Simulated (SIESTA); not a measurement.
**A series of single points on RuS$_{2}$**

System: RuS$_{2}$ (Pa-3, 12 atoms in the cell).
Method: Kohn-Sham DFT of a periodic cell, LDA, PseudoDojo 0.4 standard, converted to PSML, no spin polarisation (SIESTA 5.4.2).

The 7 runs differ only in the geometry, by an even scaling of the cell at fixed fractional positions. The structure derives from an entry of the Crystallography Open Database.

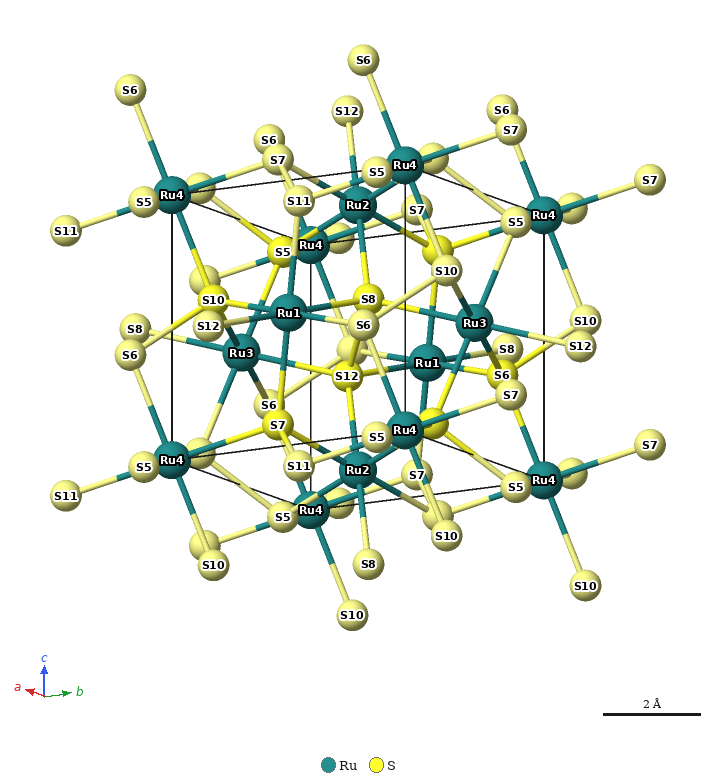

Figure 1. The structure of run 4 (ball-and-stick view of the cell of the calculation, seen at an oblique angle; neighbours outside the cell are drawn fainter; atoms are numbered from 1 in the order of the input). An atom can appear more than once, as a periodic image.

## Input of run 4
```
SystemName                      Laurite
SystemLabel                     RuS2
NumberOfSpecies                 2
NumberOfAtoms                   12
%block ChemicalSpeciesLabel
  1  44 Ru
  2  16 S
%endblock ChemicalSpeciesLabel

LatticeConstant                 1.0 Ang
%block LatticeVectors
     5.6106000000     0.0000000000     0.0000000000
     0.0000000000     5.6106000000     0.0000000000
     0.0000000000     0.0000000000     5.6106000000
%endblock LatticeVectors
AtomicCoordinatesFormat         Fractional
%block AtomicCoordinatesAndAtomicSpecies
     0.0000000000     0.5000000000     0.5000000000  1  Ru
     0.5000000000     0.5000000000     0.0000000000  1  Ru
     0.5000000000     0.0000000000     0.5000000000  1  Ru
     0.0000000000     0.0000000000     0.0000000000  1  Ru
     0.3883100000     0.1116900000     0.8883100000  2  S
     0.1116900000     0.8883100000     0.3883100000  2  S
     0.8883100000     0.3883100000     0.1116900000  2  S
     0.6116900000     0.6116900000     0.6116900000  2  S
     0.6116900000     0.8883100000     0.1116900000  2  S
     0.8883100000     0.1116900000     0.6116900000  2  S
     0.1116900000     0.6116900000     0.8883100000  2  S
     0.3883100000     0.3883100000     0.3883100000  2  S
%endblock AtomicCoordinatesAndAtomicSpecies

%block kgrid.MonkhorstPack
    4   0   0  0.0
    0   4   0  0.0
    0   0   4  0.0
%endblock kgrid.MonkhorstPack
XC.Functional                   LDA
XC.Authors                      PW92
PAO.BasisSize                   DZP
PAO.EnergyShift                 0.003 Ry
Mesh.Cutoff                     800 Ry
OccupationFunction              FD
ElectronicTemperature           0.05 eV
MaxSCFIterations                120
SCF.MustConverge                false
SCF.Mixer.Method                Pulay
SCF.Mixer.Weight                0.25
SCF.Mixer.History               8
SCF.DM.Tolerance                5.0e-05
SCF.H.Tolerance                 1.0e-03 eV
WriteForces                     true
Charge.Mulliken                 end
%block PAO.Basis
  Ru 5
  n=4 0 2
    3.003 0.000
  n=5 0 2
    8.463 0.000
  n=4 1 2
    3.442 0.000
  n=5 1 1
    8.463
  n=4 2 2
    5.937 0.000
%endblock PAO.Basis
```

Command:
```bash
siesta RuS2.fdf > RuS2.out 2>&1
```

Lattice vectors (Å) and fractional positions of run 4:
```
   5.610600    0.000000    0.000000
   0.000000    5.610600    0.000000
   0.000000    0.000000    5.610600
Ru  0.000000  0.500000  0.500000
Ru  0.500000  0.500000  0.000000
Ru  0.500000  0.000000  0.500000
Ru  0.000000  0.000000  0.000000
S   0.388310  0.111690  0.888310
S   0.111690  0.888310  0.388310
S   0.888310  0.388310  0.111690
S   0.611690  0.611690  0.611690
S   0.611690  0.888310  0.111690
S   0.888310  0.111690  0.611690
S   0.111690  0.611690  0.888310
S   0.388310  0.388310  0.388310
```

Run 5 differs from it as follows:
```diff
-     5.6106000000     0.0000000000     0.0000000000
-     0.0000000000     5.6106000000     0.0000000000
-     0.0000000000     0.0000000000     5.6106000000
+     5.6477573743     0.0000000000     0.0000000000
+     0.0000000000     5.6477573743     0.0000000000
+     0.0000000000     0.0000000000     5.6477573743
```

## Results, with one run withheld

| run | volume per atom (Å³) | free energy per atom, from the lowest run given (meV) | pressure (GPa) | gap on the mesh (eV) |
| --- | --- | --- | --- | --- |
| 1 | 13.835 | 18.37 | 9.91 | 0.82 |
| 2 | 14.129 | 4.85 | 4.91 | 0.83 |
| 3 | 14.424 | 0.00 | 0.46 | 0.83 |
| 4 | 14.718 | 2.87 | −3.50 | 0.83 |
| 5 | 15.012 | ? | ? | ? |
| 6 | 15.307 | 28.31 | −10.07 | 0.83 |
| 7 | 15.601 | 49.41 | −12.82 | 0.83 |

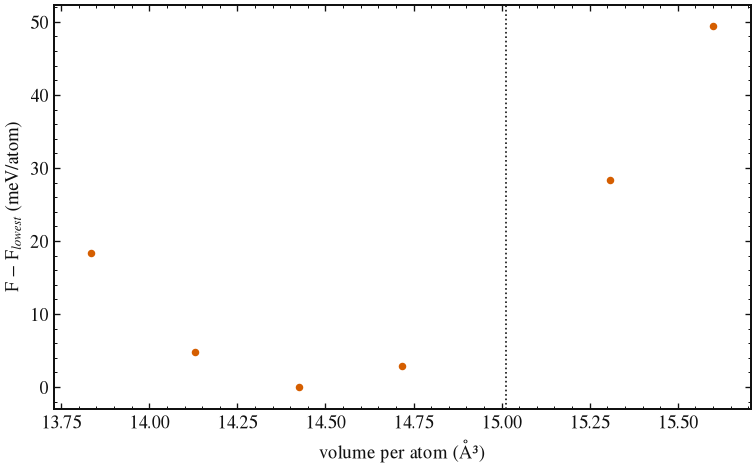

Figure 2. Free energy per atom of the runs given; the dotted line marks run 5.

Estimate the energy of run 5 from the others.

A cubic polynomial in V^(−2/3) (the Birch–Murnaghan form), fitted to the 6 runs given, misses them by at most 0.01 meV per atom. With x = V^(−2/3) − 0.16704 Å⁻², it reads F = 1.528 − 2126.4 x + 7.1679e+05 x² + 1.9392e+06 x³ (meV per atom). At run 5 it gives 12.54 meV per atom, and the run itself gives 12.57. The slope of the fit gives a pressure −dF/dV of −6.98 GPa there, and the run prints −6.99 GPa. The fit has its minimum at 14.456 Å³ per atom, where V d²F/dV² gives 203 GPa. Cell shape and fractional positions are held, so this is the stiffness under even scaling; the relaxed bulk modulus wasn't computed.

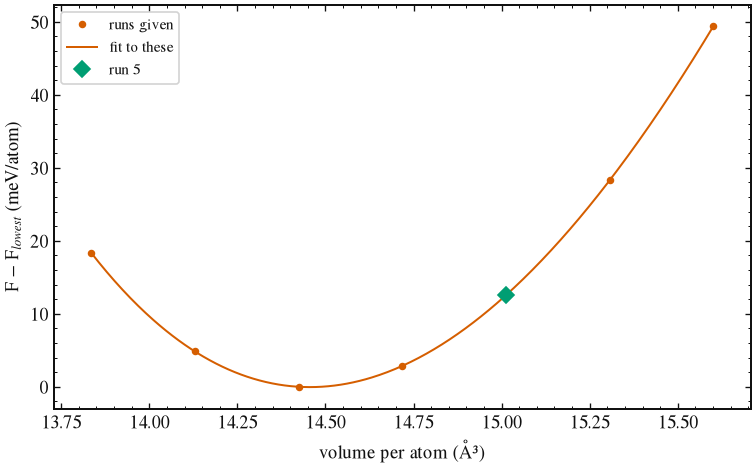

Figure 3. The fit and the withheld run.

## Some lines of the output (run 5)
```
[...]
outcell: Cell volume (Ang**3)        :    180.1474
stepf: Fermi-Dirac step function
siesta: Etot    =    -13404.999635
siesta: FreeEng =    -13405.007132
        iscf     Eharris(eV)        E_KS(eV)     FreeEng(eV)     dDmax    Ef(eV) dHmax(eV)
siesta: E_KS(eV) =           -13420.5484
siesta: E_KS - E_eggbox =    -13420.5484
siesta: Etot    =    -13420.548363
siesta: FreeEng =    -13420.548402
siesta:         Fermi =      -4.993110
siesta: Cell volume =        180.147440 Ang**3
    Orbital volume contribution        =          10.068542 eV
```

Notes: Points of doubt noted for this run: mulliken charges of long orbitals. With a small basis of atomic orbitals these values can differ much from converged plane-wave results.

Timing: 7 timed runs behind this (LDA single point; inputs of 12 atoms) took 3.4 to 3.9 min of wall time each (median 3.5 min), on one thread of Arm Neoverse V1. Launch command of the longest: `siesta < RuS2.fdf > RuS2.out 2>&1`. The hosts were shared with other jobs.
